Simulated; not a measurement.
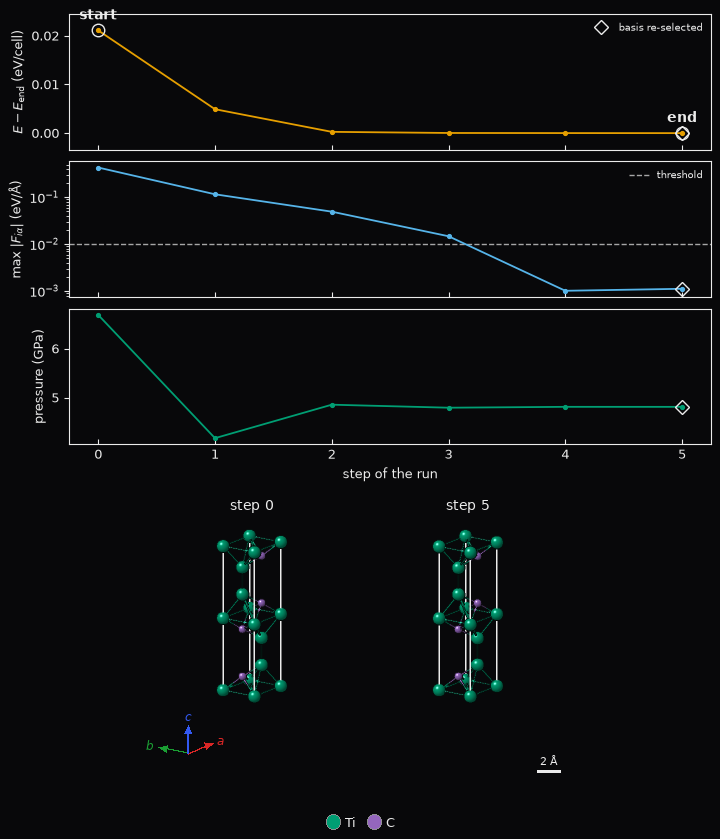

First and last geometry of a relaxation of a crystal of Ti$_{3}$C$_{2}$ (set up in P6_3/mmc), with the history of the run. A ball-and-stick model of the cell of the calculation, seen from a free direction.

Case: volume × 0.97, shape and atoms relaxed.

Method: DFT r2SCAN, scalar-relativistic, plane waves, PAW. Set-up: plane-wave cutoff 500 eV; k-point mesh 12 × 12 × 4; occupations gaussian; smearing width 0.1 eV; no spin polarisation; cell relaxed at fixed volume; force threshold 0.01 eV/Å; at most 30 steps.

Question: Read the history and describe the run.

Answer: It converged. After 4 accepted moves (5 points after the start) the energy has fallen by 21.1 meV per cell of the calculation. The largest force component goes from 0.43 to 0.0011 eV/Å. Pressure: 6.69 GPa at the start and 4.81 GPa at the end. The SCF was repeated once at an unchanged geometry on a basis and grid sized afresh for the cell, which shifted the energy by less than 0.05 meV per cell of the calculation at most. The largest moves relative to the cell, 0.025 Å, are those of Ti atoms. By element the largest moves are Ti 0.025 Å, C 0.008 Å. The drawn cell changes at constant volume: a = b 3.033 → 3.037 Å (+0.1 %), c 14.966 → 14.927 Å (−0.3 %). Among the contacts that change: Ti–Ti 2.819 → 2.762 Å, Ti–Ti 2.916 → 2.933 Å, C–Ti 2.040 → 2.050 Å, C–Ti 2.172 → 2.176 Å. The space group stays P6_3/mmc (No. 194).

| step | E − E(0), meV/atom | largest force component, eV/Å | pressure, GPa | note |
| --- | --- | --- | --- | --- |
| 0 | 0.00 | 0.4316 | 6.69 |  |
| 1 | -1.62 | 0.1160 | 4.17 |  |
| 2 | -2.08 | 0.0494 | 4.86 |  |
| 3 | -2.11 | 0.0147 | 4.80 |  |
| 4 | -2.11 | 0.0010 | 4.81 |  |
| 5 | -2.11 | 0.0011 | 4.81 | same geometry, new basis |

Run time: a run of the r2SCAN fixed-volume relaxation behind this (10 atoms in its input) took 3.6 min of wall time on 2 threads of Intel Xeon at 2.5 GHz (Skylake/Cascade Lake), with a peak memory of 0.95 GiB. The command was `dft run input.yaml --threads 2 --pin off --max-ram 5120MiB --backend cpu --events-out ev --progress --plain --runs-dir out`. The host was shared, and the program was a development build.
